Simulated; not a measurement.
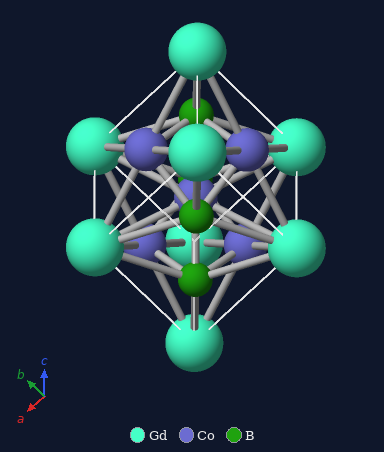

We look at a ball-and-stick model of the crystal from a general direction. The wireframe shows the conventional unit cell.

The composition is GdCo3B2.

**Give the prototype.**

CeCo₃B₂ type.

**What is the topology of the bonding, in broad terms?**

The bonds build a three-dimensional framework.

The starting point was a structure as deposited in the Crystallography Open Database, with elements exchanged, so it need not be a known form of the compound. Earlier steps of the study, as a rule a relaxation of our own, may have changed the cell and positions, so they can lie some per cent off the listed ones. It was the input of a calculation with the program.

At this level of theory the run's own cell isn't at rest (stretched, at -12 GPa), so its distances can differ from those at equilibrium, the more so the softer the solid.

Cost: the PBEsol single point behind this (6 atoms in its input) needed 3.8 s on 8 threads of AMD EPYC 7R43 (Zen 3), with a peak memory of 0.67 GiB. The host was shared, and the program was a development build.
